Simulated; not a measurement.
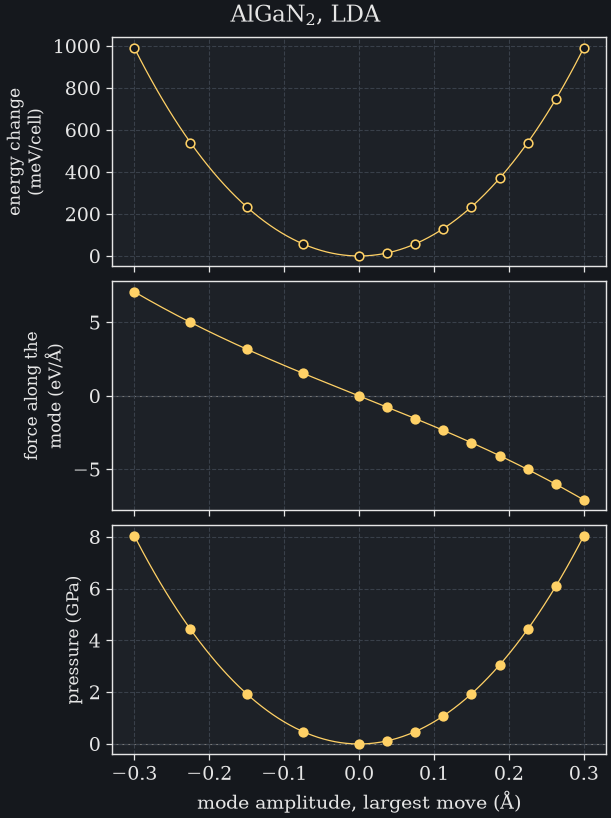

The figure shows the energy change, force along the mode and pressure against mode amplitude for AlGaN₂, space group P-4m2 (No. 115).

Starting cell:
```xyz
4
Lattice="3.1153 0.0000 0.0000 0.0000 3.1153 0.0000 0.0000 0.0000 4.3843" Properties=species:S:1:pos:R:3 pbc="T T T"
Al    1.5576    1.5576    2.1922
Ga    0.0000    0.0000    0.0000
N     1.5576    0.0000    3.2446
N     0.0000    1.5576    1.1397
```

Displacement pattern for amplitude 1 (x, y, z for each atom, in the order of the cell):
| atom | x | y | z |
| --- | --- | --- | --- |
| Al1 | −0.01 | −0.16 | 0.00 |
| Ga2 | 0.00 | −0.15 | 0.00 |
| N3 | 0.03 | 0.03 | 0.00 |
| N4 | 0.00 | 1.00 | 0.00 |

How it was computed, with an electronic-structure code: a normal mode of the cell frozen into a crystal at growing amplitude, by plane-wave density functional theory with PAW datasets, free energies less that of the undisturbed cell, pressure positive in compression; scalar-relativistic. Level: LDA, no spin polarisation.

wave cutoff 420 eV; k mesh 8×8×6; occupations Gaussian; smearing width 0.05 eV; k shift (0, 0, 0) (mesh steps); start relaxed.

The points at mode amplitude −0.225, −0.075, 0.15 and 0.3 follow from computed ones by symmetry.

Is the starting structure at a minimum along this coordinate?

Yes: the energy rises on both sides of the starting structure, which is therefore a minimum along this path.

Read off the course of the force along the mode.

It falls from 7.1 eV/Å at mode amplitude −0.3000 Å to −7.1 eV/Å at 0.3000 Å, and changes sign near 0.000 Å.

The computed values:

```tsv
mode amplitude, largest move (Å)	energy change (meV/cell)	force along the mode (eV/Å)	pressure (GPa)
-0.3000	990.9	7.1	8.038
-0.2250	539.4	5.0	4.423
-0.1500	233.8	3.2	1.931
-0.0750	57.6	1.5	0.473
0.0000	0.0	0.0	-0.007
0.0375	14.3	-0.8	0.113
0.0750	57.6	-1.5	0.473
0.1125	130.4	-2.3	1.077
0.1500	233.8	-3.2	1.931
0.1875	369.6	-4.1	3.043
0.2250	539.4	-5.0	4.423
0.2625	745.7	-6.0	6.084
0.3000	990.9	-7.1	8.038
```

Run times: 9 of the runs behind this (LDA single point; inputs of 4 atoms) needed 3.8 to 4.8 s of wall time each (median 3.9 s), on 1 to 2 threads of Intel Xeon Platinum 8375C (Ice Lake) or Intel Xeon Platinum 8488C (Sapphire Rapids). Launch command of the longest: `dft run input.yaml --threads 2 --pin off --max-ram 5120MiB --backend cpu --events-out ev --progress --plain --runs-dir out`. The hosts were shared, and the program was a development build.
